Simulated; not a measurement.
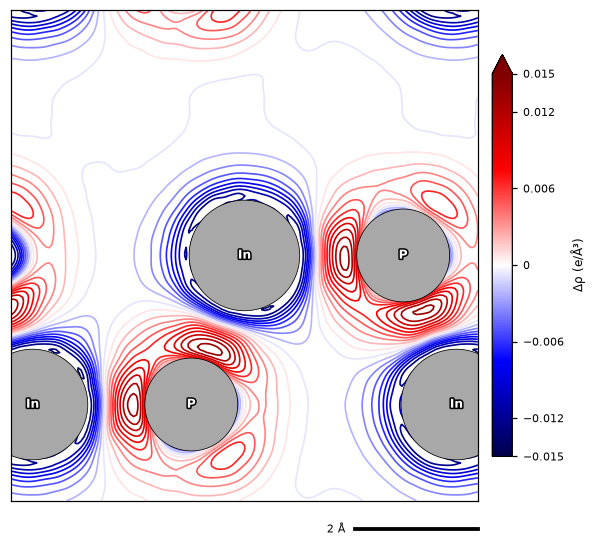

InP. Difference of the valence pseudo-densities of two functionals at the same geometry, on the (110) plane of the calculation cell: r2SCAN less PBEsol.

Both computed with an electronic-structure code (plane waves, PAW), on the same k-point mesh. Grey discs cover the atomic cores.

Where does the change of functional move the electrons?

Against PBEsol, r2SCAN gives less density around In (−0.011 e/Å³ on average at 1.1 Å from the nucleus), more density around P (+0.007 e/Å³ on average at 0.9 Å from the nucleus) and a change of +0.006 e/Å³ at the midpoint of In–P.

Timing: of two timed runs behind this (inputs of 4 atoms), the shorter needed 2.2 min of wall time and the longer 3.7 min, on one thread of Arm Neoverse V1. The hosts were shared with other jobs. The program was a development build.
